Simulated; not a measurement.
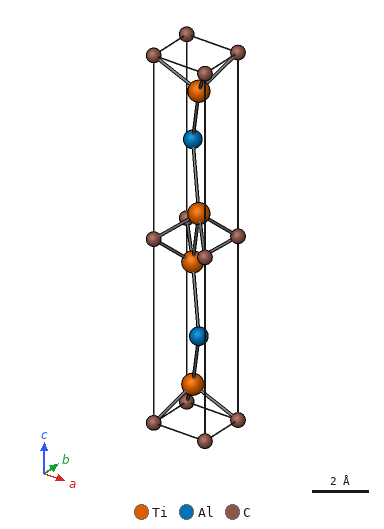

View slightly off an axis, drawn as a ball-and-stick model. The frame is the simulation cell; atoms at its boundary are shown with their periodic copies.

The run was set up as follows:
```yaml
crystal:
  lattice:
    - [3.0547420263, 0.0, 0.0]
    - [-1.5273710131, 2.6454841968, 0.0]
    - [0.0, 0.0, 13.7182336539]
  atoms:
    - { symbol: Ti, position: [0.3333333333, 0.6666666667, 0.0834562201] }
    - { symbol: Ti, position: [0.6666666667, 0.3333333333, 0.5834562201] }
    - { symbol: Ti, position: [0.6666666667, 0.3333333333, 0.9165437799] }
    - { symbol: Ti, position: [0.3333333333, 0.6666666667, 0.4165437799] }
    - { symbol: Al, position: [0.3333333333, 0.6666666667, 0.75] }
    - { symbol: Al, position: [0.6666666667, 0.3333333333, 0.25] }
    - { symbol: C, position: [0.0, 0.0, 0.0] }
    - { symbol: C, position: [0.0, 0.0, 0.5] }
basis:
  ecutwfc: 500
kpoints:
  mp_grid: { grid: [12, 12, 4] }
  band_path:
    path:
      - [[0.0, 0.0, 0.0], [0.5, 0.0, 0.0], [0.33333333, 0.33333333, 0.0], [0.0, 0.0, 0.0], [0.0, 0.0, 0.5], [0.5, 0.0, 0.5], [0.33333333, 0.33333333, 0.5], [0.0, 0.0, 0.5]]
      - [[0.5, 0.0, 0.5], [0.5, 0.0, 0.0]]
      - [[0.33333333, 0.33333333, 0.5], [0.33333333, 0.33333333, 0.0]]
    npoints: 14
hamiltonian:
  xc: r2scan
scf:
  occupations: { method: gaussian, width: 0.1 }
  n_extra_bands: 20
output:
  forces: true
  stress: true
  eigenvalues: true
  populations: true
  dos: { projected: true, de: 0.02, nscf_kmesh: { grid: [18, 18, 6] } }
  bader: true
  write_density: true
  write_potential: true
  elf: true
  volumetric_format: npy
```
Run as:
```sh
dft run input.yaml --threads 2 --pin off --max-ram 5120MiB --backend cpu --events-out ev --progress --plain --runs-dir out
```

Calculation details: unnamed code, DFT r2SCAN, scalar-relativistic, plane waves, PAW; 500 eV cutoff, the zone sampled with 12×12×4 points, Gaussian smearing of 0.1 eV, no spin polarisation.

Q: Predict the Bader charges.

A: Ti +1.45 e; Al -0.83 e; C -2.07 e.

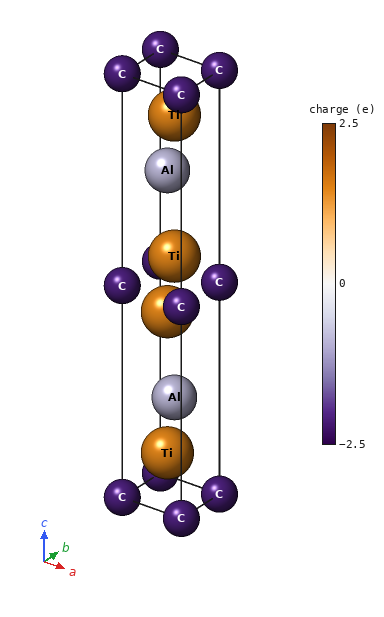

The atoms coloured by those charges.

It goes back to a structure listed in the Materials Project. Earlier steps of the study, as a rule a relaxation of our own, may have changed the cell and positions, so they can lie some per cent off the listed ones. A calculation with the program used it as input.

Time and hardware: a run of the r2SCAN single point behind this (8 atoms in its input) took 76 s of wall time on 2 threads of Arm Neoverse V2, with a peak memory of 1 GiB. The host was shared, and the program was a development build.
